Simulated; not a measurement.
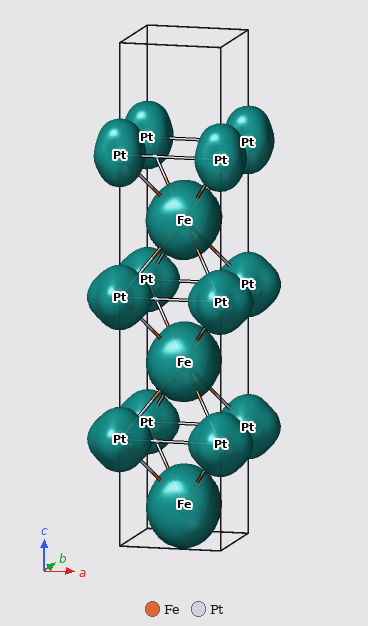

The picture shows: FePt. Isosurface of the spin density at +0.08 e/Å³ (teal), seen slightly off an axis. Sticks mark near contacts.

Space group P4mm; not relaxed (largest force 0.7 eV/Å); computed pressure about −5 GPa in this cell; spin-polarised.

Level of theory: DFT PBEsol, scalar-relativistic, plane waves, PAW.

Core electrons are frozen (PAW), and the valence fields are smoothed inside the atomic spheres.

Which atoms carry the moments, and with what signs?

Answer. The largest spin moments sit on Fe: +3.0 μB (×3) in one cell of 6 atoms, with smaller moments on other sites: Pt (up to +0.38 μB): parallel main moments (a ferromagnetic arrangement) in this solution. The cell of the calculation (6 atoms) carries 9.9 μB of net spin moment.

Cost: the PBEsol single point behind this (6 atoms in its input) took 1.9 min of wall time on 2 threads of AMD EPYC 9R45 (Zen 5), with a peak memory of 2.6 GiB. The host was shared, so the time is rough. The program was a development build.
